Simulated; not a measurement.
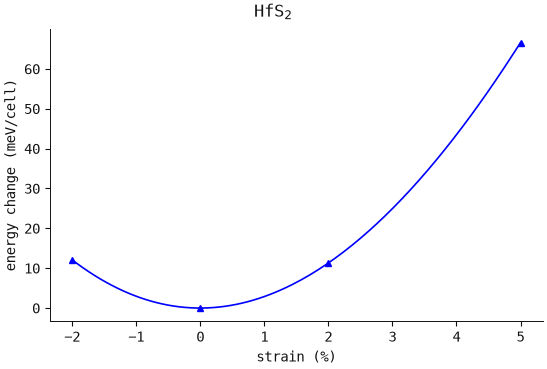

The picture above shows the energy change against strain for HfS₂ (a slab or sheet, periodic in two directions).

Starting cell:
```
CELL_PARAMETERS angstrom
3.61790 0.00000 0.00000
-1.80890 3.13320 0.00000
0.00000 0.00000 31.82560
ATOMIC_POSITIONS crystal
S 0.66667 0.33333 0.45426
Hf 0.00000 0.00000 0.50000
S 0.33333 0.66667 0.54574
```

Calculation: a free-standing sheet under strain in its plane, atoms relaxed at each strain, energy counts from the given unstrained cell, the sheet is isolated along c, plane waves with PAW datasets, Γ-centred k mesh. Level: PBE with D3(BJ), no spin polarisation.

- wave cutoff: 420 eV
- k mesh: 12×12×1
- occupations: Gaussian
- smearing width: 0.02 eV
- boundary: isolated
- strain kind: along x

### Is the starting structure at a minimum along this coordinate?

Yes: the energy rises on both sides of the starting structure, which is therefore a minimum along this path.

Wall times with 3 atoms in the input: PBE+D3(BJ) cell relaxation, 2.6 min; PBE+D3(BJ) relaxation (3 runs), 3.1 to 4.6 min each. They ran on one thread of Intel Xeon at 2.5 GHz (Skylake/Cascade Lake). This isn't a like-for-like benchmark. The hosts were shared, and the program was a development build.
